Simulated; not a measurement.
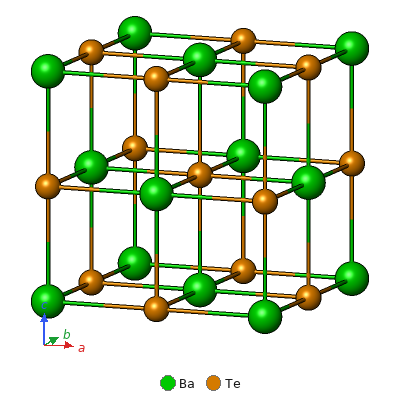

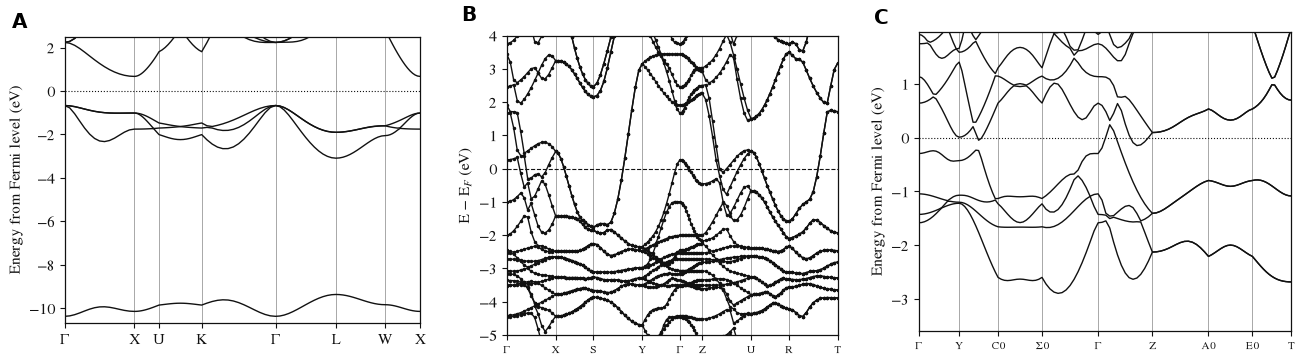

The first picture shows a structure, the second three computed band structures of different materials (energies from the Fermi level, put mid-gap where there is a gap). The structure was calculated with DFT, PBEsol, PAW with the program's default frozen-core files, scalar-relativistic, no spin polarisation.

Q: Which plot belongs to the structure shown?

A: A. The structure is BaTe, space group Fm-3m (No. 225), 2 atoms in the cell, and the calculation gives a gap of 1.3 eV. The others: B is CuTe, space group Pmmn (No. 59), 4 atoms in the cell (PBE, metal); C is BaSn, space group Cmcm (No. 63), 4 atoms in the cell (PBE, metal).

Run times: 3 timed runs behind this (inputs of 2 to 4 atoms) needed 14 to 63 s of wall time each, on one thread of various Arm Neoverse and Intel Xeon processors. The hosts were shared, so the times are rough. The program was a development build.
